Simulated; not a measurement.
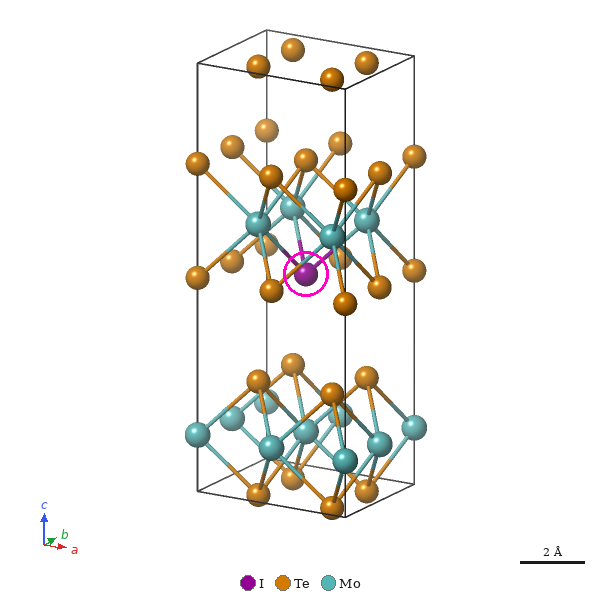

Structure drawing (ball-and-stick), viewed slightly off an axis. The edges of the supercell are marked. The host is Te2Mo, in a cell of 24 sites, and the cell carries a charge of +1. A ring marks the defect's site.

### Identify the point defect.

Iodine on a tellurium site (a substitutional impurity). It is bonded to three Mo in a trigonal pyramidal arrangement at about 2.7 Å.

The atoms were relaxed in the host's cell with the program, DFT PBE+D3(BJ), scalar-relativistic, plane waves, PAW.

Time and hardware: the PBE+D3(BJ) relaxation behind this took 4.3 min of wall time on 4 threads of Intel Xeon Platinum 8223CL (Skylake/Cascade Lake). Shared machine; development build.
